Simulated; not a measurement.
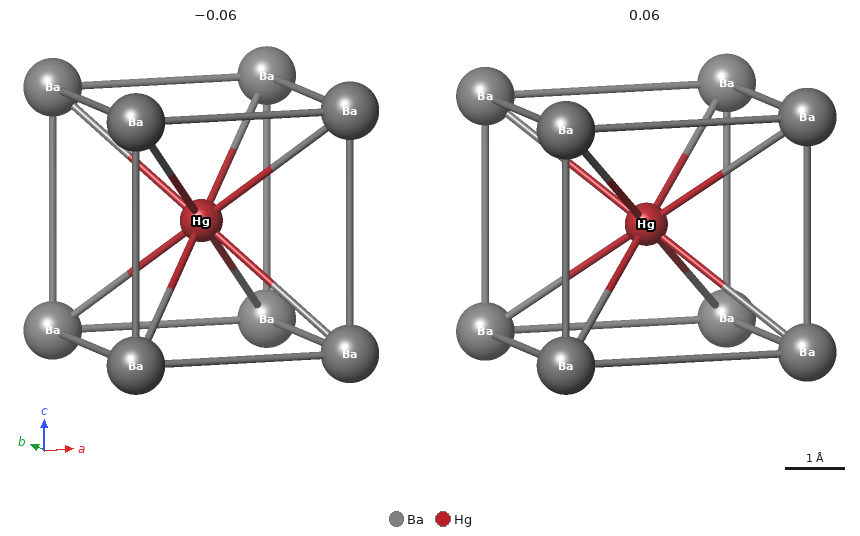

Solid BaHg (set up in Pm-3m), under uniaxial strain along a (b, c relaxed, atoms fixed by symmetry), with energies (extrapolated to zero smearing) counted from the relaxed crystal, which is the row at zero. The picture shows the first and the last member. The picture is a ball-and-stick view of the cell of the calculation, seen slightly off an axis.

Computed with an electronic-structure code: DFT r2SCAN, scalar-relativistic, plane waves, PAW. (plane-wave cutoff 500 eV; k-point mesh 10 × 10 × 10; occupations gaussian; smearing width 0.1 eV; no spin polarisation; force threshold 0.008 eV/Å)

```tsv
strain	energy (meV/atom)	a (Å)	b (Å)
−0.06	16.46	3.915	4.234
−0.04	7.38	3.999	4.209
−0.02	?	?	?
0.0	0.00	4.165	4.165
0.02	1.67	4.248	4.144
0.04	6.45	4.332	4.122
0.06	14.12	4.415	4.098
```

**One row is withheld. What does the calculation give there?**

A parabola through three neighbouring rows (−0.06, −0.04, 0.0) gives, with Lagrange weights, (−0.3333)(16.46) + (1.0000)(7.38) + (0.3333)(0.00) = 1.89 meV/atom. The calculation gives 1.83 meV/atom (a = 4.082 Å, b = 4.186 Å). The estimate is 0.06 meV/atom too high. From the first member to the last: Ba–Ba 3.915 → 4.415 Å, Ba–Ba 4.234 → 4.098 Å, Ba–Hg 3.577 → 3.643 Å.

The whole series:

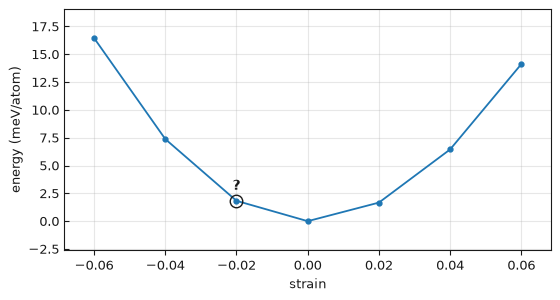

Wall time of the runs with 2 atoms in the input, where recorded: r2SCAN single point, 12 s; r2SCAN cell relaxation (6 runs), 52 to 93 s each. They ran on one thread (processor not recorded). Launch command: `dft run input.yaml --threads 1 --pin off --max-ram 1331MiB --backend cpu --events-out ev --progress --plain --runs-dir out`. Each time covers all that its run computed. The program was a development build.
